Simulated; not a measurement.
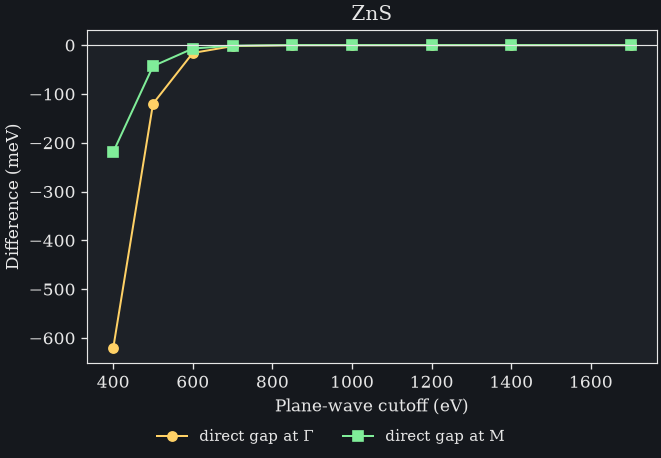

Gaps of ZnS, space group P1 (No. 1), 4 atoms in the cell, atoms moved at random, drawn with an rms of 0.05 Å (a = 3.81 Å, b = 3.81 Å, c = 6.23 Å, α = 90.00°, β = 90.00°, γ = 120.00°) as the plane-wave cutoff is raised, all else fixed. The plot shows differences from the last run. In reduced coordinates of the cell that was run, M is (0.5, 0, 0). Method: PBEsol, SPMS NC, no spin polarisation, no spin-orbit coupling, 6×6×3 k mesh, Fermi-Dirac smearing of 0.05 eV.

Q: Which plane-wave cutoff is enough for 10 meV?

A: The direct gap at Γ starts −621 meV from the last run and stays within 10 meV of it from 700 eV on. The direct gap at M starts −219 meV from the last run and stays within 10 meV of it from 600 eV on.

| plane-wave cutoff | direct gap at Γ (eV) | direct gap at M (eV) |
| --- | --- | --- |
| 400 eV | 1.404 | 4.231 |
| 500 eV | 1.905 | 4.407 |
| 600 eV | 2.009 | 4.443 |
| 700 eV | 2.023 | 4.449 |
| 850 eV | 2.025 | 4.450 |
| 1000 eV | 2.025 | 4.450 |
| 1200 eV | 2.025 | 4.450 |
| 1400 eV | 2.025 | 4.450 |
| 1700 eV | 2.025 | 4.450 |

LDA, GGA and most meta-GGA functionals understate gaps.

Time and hardware: 9 timed runs behind this needed 9.4 to 61 s of wall time each (median 22 s), on 2 threads of Intel Xeon at 2.5 GHz (Skylake/Cascade Lake). Launch command: `dft run input.yaml --threads 2 --pin off --max-ram 5632MiB --backend cpu --events-out ev --progress --plain --runs-dir out`. The hosts were shared, so the times are rough. The program was a development build.
